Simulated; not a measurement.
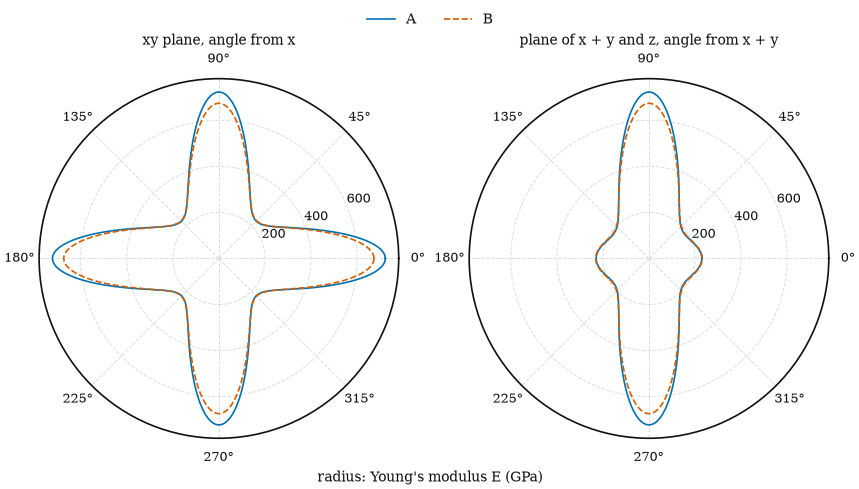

The figure compares two calculations of the directional Young's modulus. The first is for WO₃, space group Pm-3m (No. 221).

Cell as given: a = 3.784 Å, b = 3.784 Å, c = 3.784 Å, α = 90.00°, β = 90.00°, γ = 90.00°; 4 atoms.

Method: elastic stress-strain coefficients at zero temperature from small strains of the given cell, Voigt order xx yy zz yz xz xy, Cartesian axes of the cell vectors; plane waves with PAW datasets, Γ-centred k mesh. Level: PBEsol, no spin polarisation.

```tsv
setting	value
wave cutoff	420 eV
k mesh	10×10×10
occupations	fixed
ions	relaxed
strain amplitude	0.002
```

In the second, the cell is compressed by 1.8 % in volume, to 13.30 Å³/atom.

Which of A and B is the second calculation, and what did the change do?

A. The bulk modulus rises from 260.7 to 282.5 GPa (+8.4 %), the shear modulus rises from 133.8 to 136.9 GPa (+2.3 %), the least Young's modulus over all directions hardly changes (189.7 and 186.8 GPa) and the largest rises from 673.8 to 722.8 GPa (+7.3 %). The shift of the bulk modulus amounts to a pressure derivative K′ = −d ln K/d ln V of 4.36.

For 13.55 Å³/atom, limits of the calculation: a crossing between the sampled k points may be missed; cell is a saddle point at the zone centre.

For 13.30 Å³/atom, limits of the calculation: a crossing between the sampled k points may be missed; cell is a saddle point at the zone centre; gap may have closed between mesh points.

Run times: of two timed runs behind this (PBEsol elastic-constant; inputs of 4 atoms), the shorter needed 39 s of wall time and the longer 40 s, on one thread of AMD EPYC 7R43 (Zen 3). Launch command: `dft run input.yaml --threads 1 --pin off --max-ram 3072MiB --backend cpu --events-out ev --progress --plain --runs-dir out`. The hosts were shared, and the program was a development build.
